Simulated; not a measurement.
Geometry relaxation, with input and output: Mo13S24 (charge +1) (part 3 of 3)

Mo13S24 (defect cell, 37 atoms in the cell, total charge +1); DFT PBE+D3(BJ), scalar-relativistic, plane waves, PAW, spin-polarised; cutoff 420 eV, 2×2×2 k-mesh, Gaussian smearing of 0.01 eV, collinear spins. The structure derives from a Materials Project entry. It belongs to a series of runs on one base structure; here: Mo interstitial, charge +1, atoms relaxed at the host's cell, started again with a moment of 3 μB.

## Output, continued
```
--- Relaxed structure (2 steps of the walk, 2 accepted, 0 SCFs on fresh bases) ---
  F+E_penalty+E_count = -86132.39690012 eV   max|allowed force component| = 9.385e-3 eV/Å
  atoms:
    - { symbol: Mo, position: [0.5026575242333333, 0.4997778536833333, 0.0006649898833334111] }
    - { symbol: Mo, position: [0.16688881298333336, 0.16400914243333337, 0.6660016767833334] }
    - { symbol: Mo, position: [0.33333333333333326, 0.8385680283833334, 0.8280986382833333] }
    - { symbol: Mo, position: [0.3333333333333333, 0.33333333333333337, 0.3333333333333333] }
    - { symbol: Mo, position: [0.8280986382833333, 0.3333333333333332, 0.8385680283833334] }
    - { symbol: Mo, position: [0.4997778536833334, 1.0006649898833333, 0.5026575242333333] }
    - { symbol: Mo, position: [0.16400914243333328, 0.6660016767833333, 0.16688881298333333] }
    - { symbol: Mo, position: [-0.006505621516666726, 0.9934943784833334, -0.006505621516666726] }
    - { symbol: Mo, position: [0.6731722881833333, 0.6731722881833334, 0.6731722881833333] }
    - { symbol: Mo, position: [0.0006649898833333001, 0.5026575242333333, 0.4997778536833334] }
    - { symbol: Mo, position: [0.6660016767833334, 0.1668888129833333, 0.16400914243333342] }
    - { symbol: Mo, position: [0.8385680283833334, 0.8280986382833333, 0.33333333333333337] }
    - { symbol: S, position: [0.42980108158333336, 0.5923620956833335, 0.7536752955833337] }
    - { symbol: S, position: [0.08737069268333336, 0.2562992877333333, 0.42095886978333336] }
    - { symbol: S, position: [0.25605267183333325, 0.9206621609833333, 0.5846887637333334] }
    - { symbol: S, position: [0.2562992877333333, 0.4209588697833333, 0.08737069268333333] }
    - { symbol: S, position: [0.7536752955833335, 0.42980108158333324, 0.5923620956833332] }
    - { symbol: S, position: [0.4209588697833334, 0.08737069268333336, 0.2562992877333334] }
    - { symbol: S, position: [0.08617479723333332, 0.7443272243833334, 0.9127555140833334] }
    - { symbol: S, position: [0.9127555140833334, 0.08617479723333327, 0.7443272243833334] }
    - { symbol: S, position: [0.5923620956833333, 0.7536752955833333, 0.4298010815833333] }
    - { symbol: S, position: [0.9206621609833335, 0.5846887637333333, 0.2560526718333334] }
    - { symbol: S, position: [0.5846887637333333, 0.25605267183333336, 0.9206621609833334] }
    - { symbol: S, position: [0.7443272243833334, 0.9127555140833331, 0.08617479723333316] }
    - { symbol: S, position: [0.24570779688333325, 0.4103673789333333, 0.5792959739833334] }
    - { symbol: S, position: [0.9129913710833333, 0.07430457098333326, 0.2368655850833334] }
    - { symbol: S, position: [0.08197790293333318, 0.7460045056833334, 0.4106139948333333] }
    - { symbol: S, position: [0.07430457098333332, 0.23686558508333339, 0.9129913710833333] }
    - { symbol: S, position: [0.5792959739833334, 0.24570779688333325, 0.4103673789333333] }
    - { symbol: S, position: [0.23686558508333325, 0.9129913710833334, 0.07430457098333332] }
    - { symbol: S, position: [0.9223394422833334, 0.5804918694333332, 0.7539111525833334] }
    - { symbol: S, position: [0.7539111525833333, 0.9223394422833334, 0.5804918694333334] }
    - { symbol: S, position: [0.4103673789333334, 0.5792959739833333, 0.24570779688333336] }
    - { symbol: S, position: [0.7460045056833333, 0.41061399483333316, 0.08197790293333335] }
    - { symbol: S, position: [0.41061399483333333, 0.08197790293333329, 0.7460045056833333] }
    - { symbol: S, position: [0.5804918694333334, 0.7539111525833334, 0.9223394422833333] }
    - { symbol: Mo, position: [0.8333333333333333, 0.8333333333333333, 0.8333333333333331] }
--- Löwdin populations: 37 sites ---
  site symbol       q [e]    m [muB]
     0     Mo     13.6726     0.0126
     1     Mo     13.6726     0.0126
     2     Mo     13.6845     0.0175
     3     Mo     13.6581     0.0116
     4     Mo     13.6845     0.0175
     5     Mo     13.6726     0.0126
     6     Mo     13.6726     0.0126
     7     Mo     13.6757    -0.0405
     8     Mo     13.6757    -0.0405
     9     Mo     13.6726     0.0126
    10     Mo     13.6726     0.0126
    11     Mo     13.6845     0.0175
    12      S      6.0153     0.0034
    13      S      6.0378     0.0027
    14      S      6.0077    -0.0014
    15      S      6.0378     0.0027
    16      S      6.0153     0.0034
    17      S      6.0378     0.0027
    18      S      6.0322     0.0256
    19      S      6.0322     0.0256
    20      S      6.0153     0.0034
    21      S      6.0077    -0.0014
    22      S      6.0077    -0.0014
    23      S      6.0322     0.0256
    24      S      6.0378     0.0027
    25      S      6.0153     0.0034
    26      S      6.0077    -0.0014
    27      S      6.0153     0.0034
    28      S      6.0378     0.0027
    29      S      6.0153     0.0034
    30      S      6.0322     0.0256
    31      S      6.0322     0.0256
    32      S      6.0378     0.0027
    33      S      6.0077    -0.0014
    34      S      6.0077    -0.0014
    35      S      6.0322     0.0256
    36     Mo     13.7618     0.7404
  spilling = 0.007944 (of n_electrons = 325.000000)
```

## File populations.tsv
```
# site	symbol	l	j	q_up	q_dn
# orbitals = lowdin
# n_electrons = 325.000000
# spilling = 0.007944
0	Mo	0_4S	-	0.983020	0.983003
0	Mo	0_5S	-	0.260061	0.259506
0	Mo	1_4P	-	2.996713	2.996698
0	Mo	2_4D	-	2.602794	2.590780
1	Mo	0_4S	-	0.983020	0.983003
1	Mo	0_5S	-	0.260061	0.259506
1	Mo	1_4P	-	2.996713	2.996698
1	Mo	2_4D	-	2.602794	2.590780
2	Mo	0_4S	-	0.983058	0.983055
2	Mo	0_5S	-	0.259958	0.259743
2	Mo	1_4P	-	2.996462	2.996447
2	Mo	2_4D	-	2.611533	2.594250
3	Mo	0_4S	-	0.982837	0.982835
3	Mo	0_5S	-	0.259962	0.259840
3	Mo	1_4P	-	2.996915	2.996902
3	Mo	2_4D	-	2.595144	2.583711
4	Mo	0_4S	-	0.983058	0.983055
4	Mo	0_5S	-	0.259958	0.259743
4	Mo	1_4P	-	2.996462	2.996447
4	Mo	2_4D	-	2.611533	2.594250
5	Mo	0_4S	-	0.983020	0.983003
5	Mo	0_5S	-	0.260061	0.259506
5	Mo	1_4P	-	2.996713	2.996698
5	Mo	2_4D	-	2.602794	2.590780
6	Mo	0_4S	-	0.983020	0.983003
6	Mo	0_5S	-	0.260061	0.259506
6	Mo	1_4P	-	2.996713	2.996698
6	Mo	2_4D	-	2.602794	2.590780
7	Mo	0_4S	-	0.982424	0.982342
7	Mo	0_5S	-	0.259882	0.259827
7	Mo	1_4P	-	2.997293	2.997255
7	Mo	2_4D	-	2.578009	2.618664
8	Mo	0_4S	-	0.982424	0.982342
8	Mo	0_5S	-	0.259882	0.259827
8	Mo	1_4P	-	2.997293	2.997255
8	Mo	2_4D	-	2.578009	2.618664
9	Mo	0_4S	-	0.983020	0.983003
9	Mo	0_5S	-	0.260061	0.259506
9	Mo	1_4P	-	2.996713	2.996698
9	Mo	2_4D	-	2.602794	2.590780
10	Mo	0_4S	-	0.983020	0.983003
10	Mo	0_5S	-	0.260061	0.259506
10	Mo	1_4P	-	2.996713	2.996698
10	Mo	2_4D	-	2.602794	2.590780
11	Mo	0_4S	-	0.983058	0.983055
11	Mo	0_5S	-	0.259958	0.259743
11	Mo	1_4P	-	2.996462	2.996447
11	Mo	2_4D	-	2.611533	2.594250
12	S	0_3S	-	0.882591	0.882072
12	S	1_3P	-	2.126755	2.123887
13	S	0_3S	-	0.885185	0.884742
13	S	1_3P	-	2.135050	2.132829
14	S	0_3S	-	0.885311	0.885273
14	S	1_3P	-	2.117847	2.119242
15	S	0_3S	-	0.885185	0.884742
15	S	1_3P	-	2.135050	2.132829
16	S	0_3S	-	0.882591	0.882072
16	S	1_3P	-	2.126755	2.123887
17	S	0_3S	-	0.885185	0.884742
17	S	1_3P	-	2.135050	2.132829
18	S	0_3S	-	0.856162	0.853655
18	S	1_3P	-	2.172756	2.149614
19	S	0_3S	-	0.856162	0.853655
19	S	1_3P	-	2.172756	2.149614
20	S	0_3S	-	0.882591	0.882072
20	S	1_3P	-	2.126755	2.123887
21	S	0_3S	-	0.885311	0.885273
21	S	1_3P	-	2.117847	2.119242
22	S	0_3S	-	0.885311	0.885273
22	S	1_3P	-	2.117847	2.119242
23	S	0_3S	-	0.856162	0.853655
23	S	1_3P	-	2.172756	2.149614
24	S	0_3S	-	0.885185	0.884742
24	S	1_3P	-	2.135050	2.132829
25	S	0_3S	-	0.882591	0.882072
25	S	1_3P	-	2.126755	2.123887
26	S	0_3S	-	0.885311	0.885273
26	S	1_3P	-	2.117847	2.119242
27	S	0_3S	-	0.882591	0.882072
27	S	1_3P	-	2.126755	2.123887
28	S	0_3S	-	0.885185	0.884742
28	S	1_3P	-	2.135050	2.132829
29	S	0_3S	-	0.882591	0.882072
29	S	1_3P	-	2.126755	2.123887
30	S	0_3S	-	0.856162	0.853655
30	S	1_3P	-	2.172756	2.149614
31	S	0_3S	-	0.856162	0.853655
31	S	1_3P	-	2.172756	2.149614
32	S	0_3S	-	0.885185	0.884742
32	S	1_3P	-	2.135050	2.132829
33	S	0_3S	-	0.885311	0.885273
33	S	1_3P	-	2.117847	2.119242
34	S	0_3S	-	0.885311	0.885273
34	S	1_3P	-	2.117847	2.119242
35	S	0_3S	-	0.856162	0.853655
35	S	1_3P	-	2.172756	2.149614
36	Mo	0_4S	-	0.988458	0.988145
36	Mo	0_5S	-	0.252850	0.234896
36	Mo	1_4P	-	2.994597	2.994433
36	Mo	2_4D	-	3.015222	2.293216
```

## Trajectory as extended XYZ (Å, eV, eV/Å), 2 frames, from step=1 to step=2
```
37
Lattice="3.1495 5.4550 -6.6452 3.1495 -5.4550 -6.6452 -6.2989 0.0000 -6.6452" Properties=species:S:1:pos:R:3:forces:R:3 step=1 energy=-86132.39690
Mo    3.1530    0.0157   -6.6658    0.0065  -0.0025   0.0023
Mo   -3.1530    0.0157   -6.6246   -0.0065  -0.0025  -0.0023
Mo   -1.5253   -2.7561  -13.2903   -0.0043   0.0025   0.0000
Mo    0.0000    0.0000   -6.6452    0.0000   0.0000   0.0000
Mo   -1.6242    2.6990  -13.2903    0.0043   0.0025   0.0000
Mo    1.5594   -2.7324  -13.3109   -0.0011   0.0069   0.0023
Mo    1.5629   -2.7384   -6.6246    0.0054  -0.0044  -0.0023
Mo    3.1495   -5.4550   -6.5155    0.0000   0.0000  -0.0050
Mo    0.0000    0.0000  -13.4200    0.0000   0.0000   0.0050
Mo   -1.5629   -2.7384   -6.6658   -0.0054  -0.0044   0.0023
Mo    1.5901    2.7227   -6.6246    0.0011   0.0069  -0.0023
Mo    3.1495    0.0571  -13.2903    0.0000  -0.0050   0.0000
S    -1.5281   -0.8868  -11.8007    0.0036   0.0012  -0.0045
S    -1.5692   -0.9215   -5.0811   -0.0028  -0.0030  -0.0027
S     0.0231   -3.6255  -11.7048   -0.0045   0.0029  -0.0040
S     1.5827   -0.8982   -5.0811    0.0039  -0.0009  -0.0027
S    -0.0039    1.7667  -11.8007   -0.0008  -0.0037  -0.0045
S    -0.0134    1.8197   -5.0811   -0.0012   0.0039  -0.0027
S    -3.1338   -3.5902  -11.5842    0.0007  -0.0093  -0.0005
S    -1.5424    4.5090  -11.5842   -0.0084   0.0041  -0.0005
S     1.5320   -0.8800  -11.8007   -0.0028   0.0026  -0.0045
S     3.1282    1.8327  -11.7048   -0.0003  -0.0053  -0.0040
S    -3.1513    1.7927  -11.7048    0.0048   0.0024  -0.0040
S     4.6761   -0.9188  -11.5842    0.0077   0.0052  -0.0005
S    -1.5827   -0.8982   -8.2092   -0.0039  -0.0009   0.0027
S     1.6175    4.5751   -8.1348    0.0028   0.0026   0.0045
S     0.0213   -3.6223   -8.2307    0.0003  -0.0053   0.0040
S    -4.7709   -0.8868   -8.1348   -0.0036   0.0012   0.0045
S     0.0134    1.8197   -8.2092    0.0012   0.0039   0.0027
S     3.1534   -3.6883   -8.1348    0.0008  -0.0037   0.0045
S    -0.0157    1.8648  -14.9964   -0.0007  -0.0093   0.0005
S     1.6228   -0.9188  -14.9964   -0.0077   0.0052   0.0005
S     1.5692   -0.9215   -8.2092    0.0028  -0.0030   0.0027
S     3.1264    1.8296   -8.2307    0.0045   0.0029   0.0040
S    -3.1476    1.7927   -8.2307   -0.0048   0.0024   0.0040
S    -1.6071   -0.9460  -14.9964    0.0084   0.0041   0.0005
Mo    0.0000    0.0000  -16.6129    0.0000   0.0000   0.0000
37
Lattice="3.1495 5.4550 -6.6452 3.1495 -5.4550 -6.6452 -6.2989 0.0000 -6.6452" Properties=species:S:1:pos:R:3:forces:R:3 step=2 energy=-86132.39690
Mo    3.1530    0.0157   -6.6658    0.0065  -0.0025   0.0023
Mo   -3.1530    0.0157   -6.6246   -0.0065  -0.0025  -0.0023
Mo   -1.5253   -2.7561  -13.2903   -0.0043   0.0025   0.0000
Mo    0.0000    0.0000   -6.6452    0.0000   0.0000   0.0000
Mo   -1.6242    2.6990  -13.2903    0.0043   0.0025   0.0000
Mo    1.5594   -2.7324  -13.3109   -0.0011   0.0069   0.0023
Mo    1.5629   -2.7384   -6.6246    0.0054  -0.0044  -0.0023
Mo    3.1495   -5.4550   -6.5155    0.0000   0.0000  -0.0050
Mo    0.0000    0.0000  -13.4200    0.0000   0.0000   0.0050
Mo   -1.5629   -2.7384   -6.6658   -0.0054  -0.0044   0.0023
Mo    1.5901    2.7227   -6.6246    0.0011   0.0069  -0.0023
Mo    3.1495    0.0571  -13.2903    0.0000  -0.0050   0.0000
S    -1.5281   -0.8868  -11.8007    0.0037   0.0012  -0.0045
S    -1.5692   -0.9215   -5.0811   -0.0027  -0.0029  -0.0027
S     0.0231   -3.6255  -11.7048   -0.0045   0.0029  -0.0039
S     1.5827   -0.8982   -5.0811    0.0039  -0.0009  -0.0027
S    -0.0039    1.7667  -11.8007   -0.0008  -0.0038  -0.0045
S    -0.0134    1.8197   -5.0811   -0.0012   0.0038  -0.0027
S    -3.1338   -3.5902  -11.5842    0.0007  -0.0094  -0.0006
S    -1.5424    4.5090  -11.5842   -0.0085   0.0041  -0.0006
S     1.5320   -0.8800  -11.8007   -0.0029   0.0026  -0.0045
S     3.1282    1.8327  -11.7048   -0.0003  -0.0053  -0.0039
S    -3.1513    1.7927  -11.7048    0.0048   0.0024  -0.0039
S     4.6761   -0.9188  -11.5842    0.0078   0.0053  -0.0006
S    -1.5827   -0.8982   -8.2092   -0.0039  -0.0009   0.0027
S     1.6175    4.5751   -8.1348    0.0029   0.0026   0.0045
S     0.0213   -3.6223   -8.2307    0.0003  -0.0053   0.0039
S    -4.7709   -0.8868   -8.1348   -0.0037   0.0012   0.0045
S     0.0134    1.8197   -8.2092    0.0012   0.0038   0.0027
S     3.1534   -3.6883   -8.1348    0.0008  -0.0038   0.0045
S    -0.0157    1.8648  -14.9964   -0.0007  -0.0094   0.0006
S     1.6228   -0.9188  -14.9964   -0.0078   0.0053   0.0006
S     1.5692   -0.9215   -8.2092    0.0027  -0.0029   0.0027
S     3.1264    1.8296   -8.2307    0.0045   0.0029   0.0039
S    -3.1476    1.7927   -8.2307   -0.0048   0.0024   0.0039
S    -1.6071   -0.9460  -14.9964    0.0085   0.0041   0.0006
Mo    0.0000    0.0000  -16.6129    0.0000   0.0000   0.0000
```

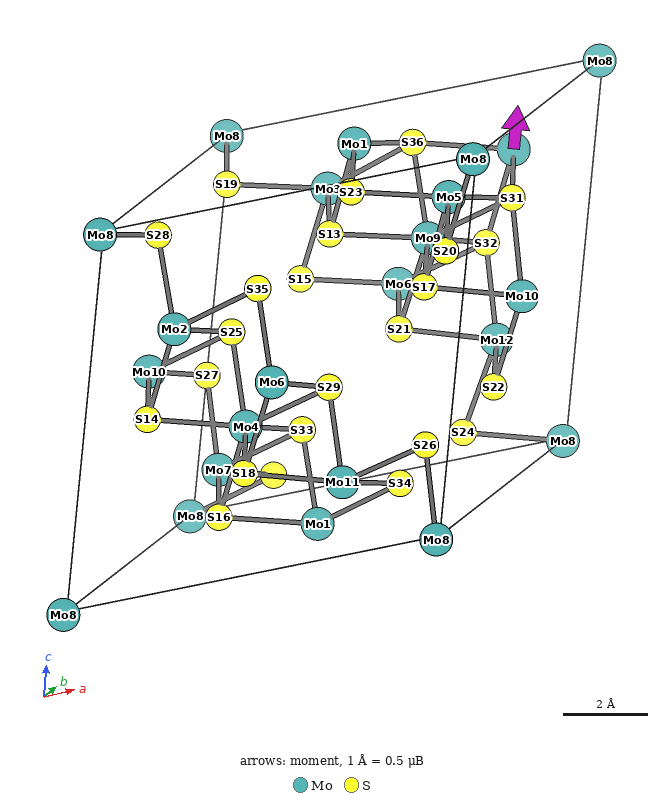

Fig. 1: Magnetic moments of the sites as pink arrows (ball-and-stick view of the cell of the calculation, seen slightly off an axis; atoms are numbered from 1 in the order of the input); small moments hardly show. The run is collinear, so the axis drawn is arbitrary. Site moments: Mo37 (0.54 μB). They are counted near the atoms and needn't add up to the moment of the cell.

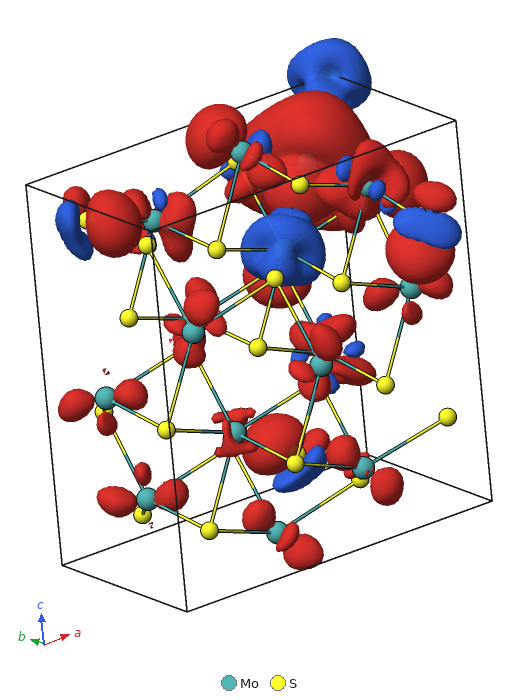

Fig. 2: Isosurfaces of the spin density at +0.004 (red) and −0.004 e/Å³ (blue), seen slightly off an axis. Sticks mark near contacts. The outline is the calculation cell. The largest spin moments sit on Mo: +0.5 μB in one cell of 37 atoms. The cell of the calculation (37 atoms) carries 1.0 μB net. The plotted fields are those of the smooth pseudo-waves, so they aren't physical inside the PAW spheres.

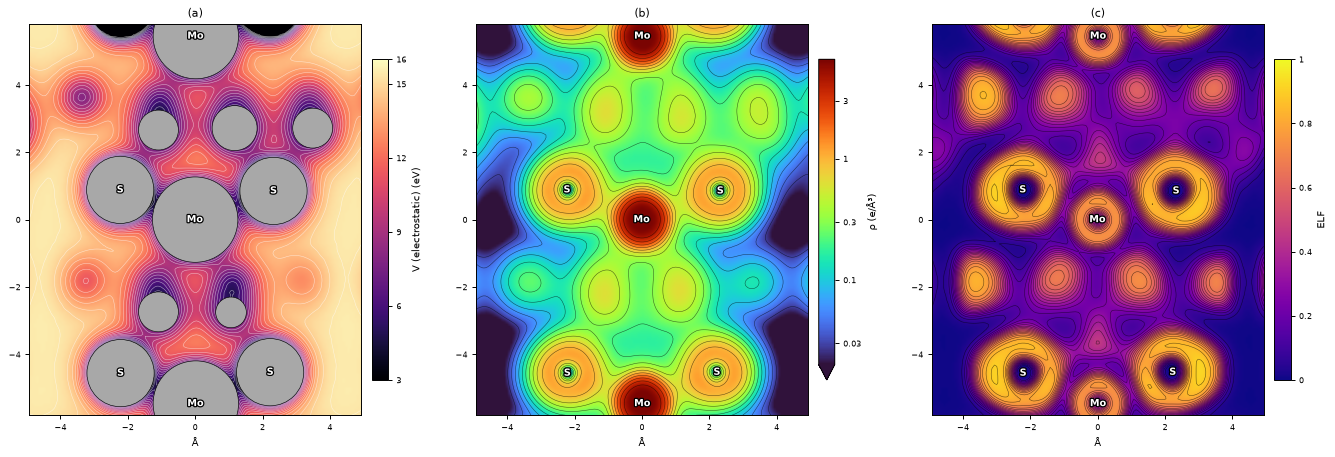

Fig. 3: (a) electrostatic potential (local pseudopotential plus Hartree) felt by an electron; (b) valence electron density; (c) ELF on the (101) plane of the calculation cell. Grey discs, where drawn, cover atomic cores. The section cuts through Mo and S sites. Mo–S (2.40 Å): ρ is about 0.62 e/Å³ halfway; the ELF is about 0.45 at the midpoint. Mo–S (2.48 Å): ρ at the midpoint is about 0.51 e/Å³; the ELF is about 0.40 at the midpoint. Away from the nuclei the density in this plane falls to 0.008 e/Å³ at its lowest. The strong features right at Mo lie inside the PAW spheres (semicore, d or f shells) and say nothing about bonding. Outside the cores the potential energy rises away from the atoms and is highest about 2.2 Å from the nearest atoms; outside the discs it spans about 12 eV, and its zero is arbitrary.

## Results in brief

| quantity | value |
| --- | --- |
| outcome | converged |
| electrons treated | 325 |
| free energy | −86132.3969 eV |
| Fermi energy | 10.916 eV |
| gap on the k-point mesh | 0.14 eV |
| net moment of the cell | 1.00 μB |
| integrated absolute moment | 1.32 μB |
| final volume | 685.00 Å³ |
| largest force (length of the vector) at the end | 0.009 eV/Å |
| wall time | 44 s (CPU time 2.8 min) |
| peak memory | 2.8 GiB |

The cell is charged and computed with a neutralising background, so its energy and pressure depend on the cell and aren't those of a real crystal.

Hardware used: 4 threads of Intel Xeon Platinum 8488C (Sapphire Rapids). The machine was shared with other jobs. The program was a development build.
